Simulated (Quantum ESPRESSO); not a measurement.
**Run report: HfN, geometry relaxation (part 2 of 2)**

Continued. System: HfN (2 atoms in the cell). Method: Kohn-Sham DFT of a periodic cell, Q2D, SG15 PBE 1.2, spin-polarised (Quantum ESPRESSO 7.5); cutoff 1197.3 eV, 4×4×4 k-mesh, fermi-dirac of 0.05 eV, collinear spins. The structure derives from an entry of the Crystallography Open Database.

Geometry of the input (Å; fractional positions):
```
0.0000  2.2786  2.2560
2.2560  0.0000  2.2560
2.2560  2.2786  0.0000
Hf 0.0000  0.0000  0.0000
N  0.5000  0.5000  0.5000
```

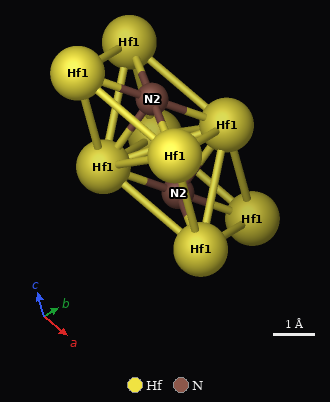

**Figure 1.** The starting structure (ball-and-stick view of the reduced cell, seen slightly off an axis; atoms are numbered from 1 in the order of the input).

### What the program printed, continued
```
   -35.1042  -4.3548  -3.9249  -3.7963  11.7674  15.2773  15.2954  15.3128
    15.3190  15.3456  15.3613  15.3974  20.3280  21.7871  22.3522  26.7136
    31.3338  31.7903  33.4843  33.7487  36.4897  37.4131  41.6923  42.2481
    48.0071  49.5632

          k = 0.0000-0.3518 0.3553 (  2178 PWs)   bands (ev):

   -35.1148  -4.2788  -3.9487  -3.6832  11.9428  15.2869  15.2929  15.3159
    15.3312  15.3332  15.3588  15.4079  19.7051  21.5539  22.1493  29.1428
    29.4961  30.5246  31.7229  35.3423  36.0903  38.8457  41.0393  44.3909
    47.6231  49.0867

          k =-0.7107 0.0000 0.0000 (  2200 PWs)   bands (ev):

   -35.0938  -4.3896  -3.9119  -3.9050  11.0541  15.2763  15.2794  15.2924
    15.3273  15.3365  15.3465  15.3516  22.0720  23.5099  23.8090  23.8515
    31.3823  32.7565  32.8422  32.9042  35.0951  36.4323  43.3687  43.4276
    47.8074  47.8735

          k = 0.0000 0.3518 0.0000 (  2177 PWs)   bands (ev):

   -35.1361  -4.0459  -3.7370  -3.7370  11.0637  15.2802  15.2854  15.2854
    15.3172  15.3340  15.3387  15.3387  20.6816  23.7163  23.7163  24.8771
    30.2549  30.4996  30.4996  30.5724  35.4070  41.8647  42.8877  44.5513
    44.5513  52.0957

          k =-0.5330-0.1759 0.5330 (  2179 PWs)   bands (ev):

   -35.1056  -4.3519  -3.9301  -3.7775  11.7625  15.2856  15.2974  15.3116
    15.3315  15.3438  15.3461  15.3899  20.3214  21.7606  22.3673  26.7676
    31.3622  31.7546  33.5651  33.7551  36.2861  37.3348  41.7398  42.2859
    48.1189  49.5088

          k =-0.3553 0.0000 0.3553 (  2179 PWs)   bands (ev):

   -35.1148  -4.2913  -3.9560  -3.6657  11.9926  15.2846  15.2894  15.3199
    15.3213  15.3251  15.3773  15.4219  19.6647  21.5260  22.0484  29.2223
    29.5422  30.5352  31.5365  35.4647  36.2656  38.9650  40.8382  44.4650
    47.4392  49.0966

          k =-0.7107 0.3518 0.0000 (  2196 PWs)   bands (ev):

   -35.0937  -4.1550  -4.1550  -3.9397  11.6092  15.2785  15.2909  15.2909
    15.3272  15.3475  15.3475  15.3949  21.3248  22.0071  22.0071  28.4111
    28.4111  32.9189  32.9699  33.4372  37.4507  39.8916  39.8916  42.4628
    47.2976  47.2976

          k =-0.7107 0.0000 0.3553 (  2190 PWs)   bands (ev):

   -35.0950  -4.1553  -4.1433  -3.9391  11.6567  15.2790  15.2973  15.3000
    15.3264  15.3319  15.3381  15.4133  21.2588  21.8968  21.9851  28.5475
    28.5649  32.7924  32.8077  33.3417  37.7366  39.7863  39.7869  42.7631
    47.2176  47.3118

          k = 0.0000-0.7036 0.0000 (  2200 PWs)   bands (ev):

   -35.0965  -4.3971  -3.8880  -3.8880  11.0452  15.2912  15.2912  15.2971
    15.3256  15.3330  15.3343  15.3343  21.9710  23.5359  23.8778  23.8778
    31.3975  32.8255  32.8255  32.8479  34.9724  36.4465  43.3249  43.3249
    47.9172  47.9817

 ------ SPIN DOWN ----------

          k = 0.0000 0.0000 0.0000 (  2149 PWs)   bands (ev):

   -35.1756  -3.5968  -3.5839  -3.5839   9.9529  15.2325  15.2408  15.2440
    15.2440  15.3726  15.3736  15.3736  24.5345  24.5819  24.5819  26.8597
    26.9702  26.9702  28.9125  29.3070  29.3261  36.9912  51.9400  51.9401
    52.2437  52.5851

          k = 0.1777 0.1759-0.1777 (  2179 PWs)   bands (ev):

   -35.1452  -4.0978  -3.6402  -3.6244  11.1687  15.2616  15.2808  15.2922
    15.2923  15.3341  15.3391  15.3753  21.0395  22.4258  22.4487  27.9351
    28.6328  28.6460  31.9160  32.6117  32.7654  40.2335  44.5662  45.3670
    45.3729  52.8861

          k =-0.3553-0.3518 0.3553 (  2166 PWs)   bands (ev):

   -35.1147  -4.5587  -3.6873  -3.6643  12.5376  15.2911  15.2932  15.2992
    15.3553  15.3655  15.3812  15.5218  18.4709  21.2000  21.2076  30.6146
    30.9616  31.0357  31.8439  36.0832  36.3372  39.2734  39.7131  39.8285
    48.1883  50.3838

          k = 0.3553 0.0000 0.0000 (  2183 PWs)   bands (ev):

   -35.1347  -4.0405  -3.7518  -3.7491  11.1197  15.2723  15.2782  15.2809
    15.3256  15.3413  15.3420  15.3476  20.6518  23.6178  23.6584  24.8971
    30.0997  30.4888  30.5500  30.5980  35.7516  41.9677  43.1452  44.3215
    44.6257  51.9995

          k =-0.1777-0.5277 0.5330 (  2181 PWs)   bands (ev):

   -35.1043  -4.3548  -3.9249  -3.7963  11.7674  15.2773  15.2954  15.3128
    15.3190  15.3456  15.3613  15.3974  20.3280  21.7871  22.3522  26.7136
    31.3338  31.7904  33.4843  33.7487  36.4897  37.4131  41.6923  42.2482
    48.0071  49.5633

          k = 0.0000-0.3518 0.3553 (  2178 PWs)   bands (ev):

   -35.1148  -4.2788  -3.9487  -3.6832  11.9428  15.2869  15.2929  15.3159
    15.3312  15.3332  15.3588  15.4079  19.7051  21.5539  22.1493  29.1428
    29.4962  30.5246  31.7230  35.3423  36.0903  38.8457  41.0394  44.3909
    47.6232  49.0868

          k =-0.7107 0.0000 0.0000 (  2200 PWs)   bands (ev):

   -35.0938  -4.3896  -3.9119  -3.9050  11.0541  15.2763  15.2794  15.2924
    15.3273  15.3365  15.3465  15.3516  22.0720  23.5099  23.8090  23.8515
    31.3823  32.7565  32.8422  32.9042  35.0951  36.4323  43.3687  43.4276
    47.8074  47.8735

          k = 0.0000 0.3518 0.0000 (  2177 PWs)   bands (ev):

   -35.1361  -4.0459  -3.7370  -3.7370  11.0637  15.2803  15.2854  15.2854
    15.3172  15.3340  15.3387  15.3387  20.6816  23.7163  23.7163  24.8771
    30.2550  30.4996  30.4996  30.5724  35.4070  41.8647  42.8877  44.5513
    44.5513  52.0957

          k =-0.5330-0.1759 0.5330 (  2179 PWs)   bands (ev):

   -35.1056  -4.3519  -3.9301  -3.7775  11.7625  15.2856  15.2974  15.3116
    15.3316  15.3438  15.3461  15.3899  20.3214  21.7606  22.3673  26.7676
    31.3622  31.7546  33.5651  33.7551  36.2862  37.3348  41.7398  42.2859
    48.1189  49.5088

          k =-0.3553 0.0000 0.3553 (  2179 PWs)   bands (ev):

   -35.1148  -4.2913  -3.9560  -3.6657  11.9926  15.2846  15.2894  15.3199
    15.3213  15.3251  15.3773  15.4219  19.6647  21.5260  22.0484  29.2223
    29.5422  30.5353  31.5365  35.4647  36.2656  38.9650  40.8382  44.4650
    47.4392  49.0966

          k =-0.7107 0.3518 0.0000 (  2196 PWs)   bands (ev):

   -35.0937  -4.1550  -4.1550  -3.9397  11.6092  15.2785  15.2909  15.2909
    15.3272  15.3475  15.3475  15.3949  21.3248  22.0071  22.0071  28.4111
    28.4111  32.9190  32.9699  33.4373  37.4507  39.8916  39.8916  42.4628
    47.2976  47.2976

          k =-0.7107 0.0000 0.3553 (  2190 PWs)   bands (ev):

   -35.0951  -4.1553  -4.1433  -3.9391  11.6567  15.2790  15.2973  15.3000
    15.3264  15.3319  15.3381  15.4134  21.2588  21.8968  21.9851  28.5475
    28.5649  32.7924  32.8077  33.3418  37.7366  39.7863  39.7869  42.7631
    47.2176  47.3119

          k = 0.0000-0.7036 0.0000 (  2200 PWs)   bands (ev):

   -35.0965  -4.3971  -3.8880  -3.8880  11.0452  15.2913  15.2913  15.2971
    15.3257  15.3330  15.3343  15.3343  21.9710  23.5359  23.8778  23.8778
    31.3976  32.8255  32.8255  32.8479  34.9724  36.4465  43.3249  43.3249
    47.9172  47.9817

     the Fermi energy is    26.8648 ev

!    total energy              =    -466.91428683 Ry
     estimated scf accuracy    <          3.1E-10 Ry
     smearing contrib. (-TS)   =      -0.00084927 Ry
     internal energy E=F+TS    =    -466.91343755 Ry

     The total energy is F=E-TS. E is the sum of the following terms:
     one-electron contribution =    -108.74677583 Ry
     hartree contribution      =      93.60436330 Ry
     xc contribution           =     -42.96219720 Ry
     ewald contribution        =    -408.80882782 Ry

     total magnetization       =     0.00 Bohr mag/cell
     absolute magnetization    =     0.00 Bohr mag/cell

     convergence has been achieved in  12 iterations

     Forces acting on atoms (cartesian axes, Ry/au):

     atom    1 type  1   force =     0.00000000   -0.00000000   -0.00000000
     atom    2 type  2   force =    -0.00000000    0.00000000    0.00000000

     Total force =     0.000000     Total SCF correction =     0.000000

     Computing stress (Cartesian axis) and pressure

          total   stress  (Ry/bohr**3)                   (kbar)     P=     -144.48
  -0.00090133  -0.00000000   0.00000000         -132.59       -0.00        0.00
  -0.00000000  -0.00114389  -0.00000000           -0.00     -168.27       -0.00
   0.00000000  -0.00000000  -0.00090133            0.00       -0.00     -132.59

     BFGS Geometry Optimization
     Energy error            =      5.0E-61 Ry
     Gradient error          =      3.5E-31 Ry/Bohr

     bfgs converged in   1 scf cycles and   0 bfgs steps
     (criteria: energy <  1.0E-05 Ry, force <  1.0E-04 Ry/Bohr)

     End of BFGS Geometry Optimization

     Final energy             =    -466.9142868255 Ry
Begin final coordinates

ATOMIC_POSITIONS (crystal)
Hf               0.0000000000        0.0000000000        0.0000000000
N                0.5000000000        0.5000000000        0.5000000000
End final coordinates

=------------------------------------------------------------------------------=
   JOB DONE.
=------------------------------------------------------------------------------=
```

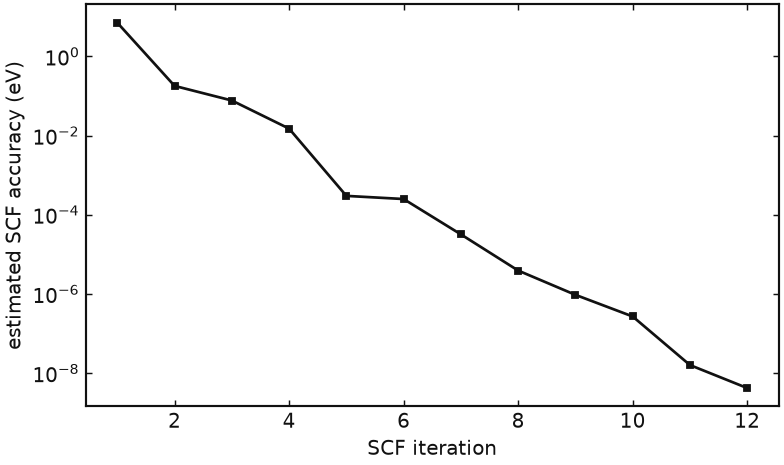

**Figure 2.** Convergence of the self-consistent field: estimated SCF accuracy against the iteration. The field takes 12 iterations in all.

### Results in brief

| quantity | value |
| --- | --- |
| outcome | converged |
| space group (tolerance 0.01 Å) | I4/mmm (139) |
| electrons treated | 31 |
| free energy | −6352.6925 eV |
| Fermi energy | 26.865 eV |
| gap on the k-point mesh | none (metallic) |
| net moment of the cell | 0.00 μB |
| integrated absolute moment | 0.00 μB |
| pressure | −14.45 GPa |
| final volume | 23.19 Å³ |
| largest force (length of the vector) | under 0.001 eV/Å |
| hardware | 1 thread of Intel Xeon @ 2.60GHz (Ice Lake), 24 GiB of memory available, shared host |
| wall time | 27 s |
| peak memory | 0.08 GiB |

Further notes kept with the run: potentials made for another functional. Points of doubt noted for this run: coarse mesh; potentials made for another functional. Spin–orbit coupling is left out, which matters for Hf. The k-point mesh may be coarse for a cell of this size, so the results may not be converged.
